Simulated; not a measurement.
System: RbClO₃, space group R3m (No. 160).

The given structure:
```
CELL_PARAMETERS angstrom
3.09410 1.78638 2.90351
-3.09410 1.78638 2.90351
0.00000 -3.57275 2.90351
ATOMIC_POSITIONS crystal
Rb 0.98984 0.98984 0.98984
Cl 0.46680 0.46680 0.46680
O 0.53243 0.13959 0.53243
O 0.53243 0.53243 0.13959
O 0.13959 0.53243 0.53243
```

Calculation: volume and cell lengths of one structure relaxed by several density functionals; plane waves with PAW datasets, Γ-centred k mesh. All runs: no spin polarisation.

```csv
setting,value
occupations,Gaussian
smearing width,0.02 eV
```

The space group named is that of the starting cell.

Describe the result: the volume by functional. The cases: PBE; LDA; PBE+D3(BJ).

LDA gives 15.50 Å³/atom, PBE+D3(BJ) 18.03 Å³/atom and PBE 19.96 Å³/atom.

```json
{"functional": "PBE", "volume (Å³/atom)": "19.96", "gap on the k mesh (eV)": "5.319"}
{"functional": "LDA", "volume (Å³/atom)": "15.50", "gap on the k mesh (eV)": "4.847"}
{"functional": "PBE+D3(BJ)", "volume (Å³/atom)": "18.03", "gap on the k mesh (eV)": "5.136"}
```

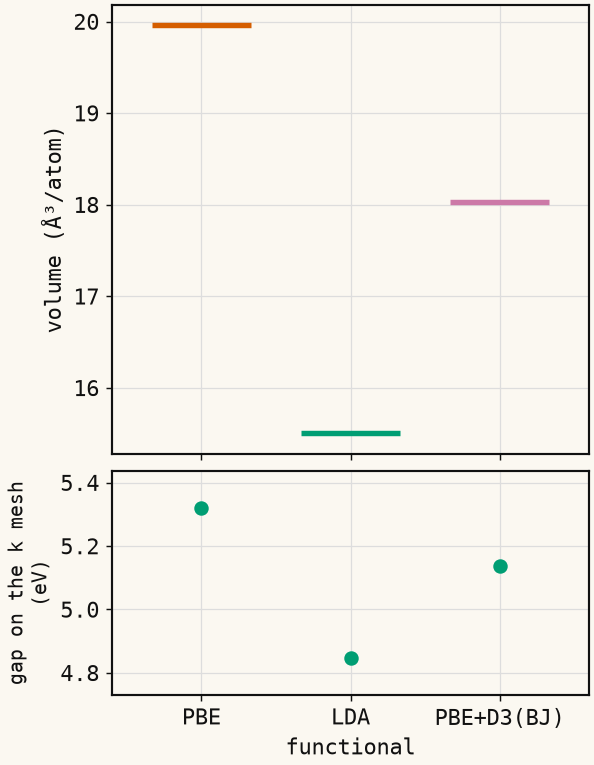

Wall time of the runs with 5 atoms in the input, where recorded: LDA cell relaxation, 59 s; PBE cell relaxation, 59 s; PBE+D3(BJ) cell relaxation, 63 s. They ran on one thread of Intel Xeon 6975P-C (Granite Rapids). The times give a sense of scale, and aren't a controlled comparison. The hosts were shared, so the times are rough. The program was a development build.
